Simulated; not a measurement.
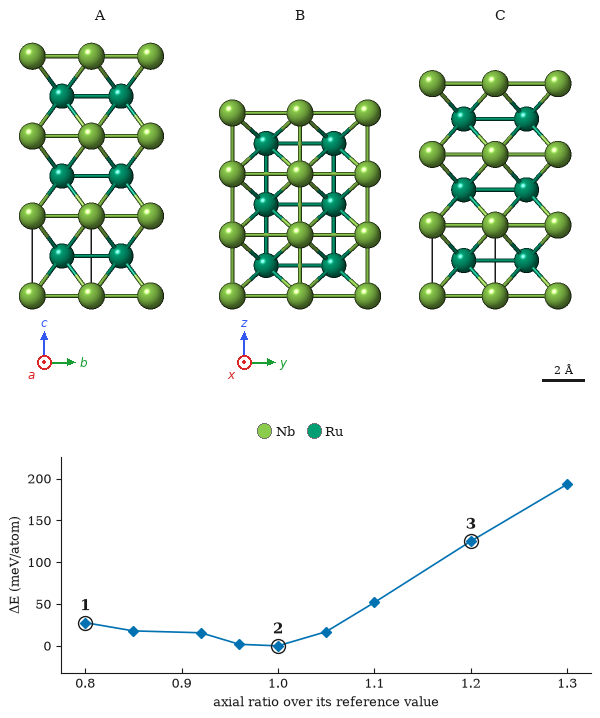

A scan of solid NbRu (P4/mmm): the ratio of the cell's length along z to its lengths across, counted as 1 for the reference, is changed at fixed volume (a c/a path), with the atoms kept at their fractional coordinates. x, y and z are the Cartesian axes of the input. The frames are shuffled; the numbered points of the plot belong to them. Style: ball-and-stick. Shown: the cell of the calculation, repeated 3 × 2 × 3 with one cell outlined, along the a axis.

The calculation used DFT r2SCAN, scalar-relativistic, plane waves, PAW. Set-up: plane-wave cutoff 500 eV; k-point mesh 18 × 18 × 16; occupations gaussian; smearing width 0.15 eV; no spin polarisation. Energies (free energies at the smearing named) are counted from the cell as listed in its source, which wasn't relaxed.

Question: Which frame belongs to which numbered point?

Answer: Point 1 is frame B (the relative ratio 0.80, 27.8 meV/atom); 2 is frame C (the relative ratio 1.00, 0.0 meV/atom); 3 is frame A (the relative ratio 1.20, 125.1 meV/atom). Of the computed points the lowest is at the relative ratio 1.00, 0.0 meV/atom. The end points stand at 27.8 meV/atom (0.80) and 193.3 meV/atom (1.30). The unrelaxed reference is under a pressure of 9.8 GPa. The distortion keeps the space group P4/mmm. At the relative ratio 1.30 the cell of the drawing goes a 3.000 → 2.749 Å, b 3.000 → 2.749 Å, c 3.380 → 4.026 Å.

Timing: 9 of the runs behind this (r2SCAN single point; inputs of 2 atoms) took 52 to 73 s of wall time each (median 59 s), on one thread of Arm Neoverse N1. Launch command: `dft run input.yaml --threads 1 --pin off --max-ram 2560MiB --backend cpu --events-out ev --progress --plain --runs-dir out`. The hosts were shared, and the program was a development build.
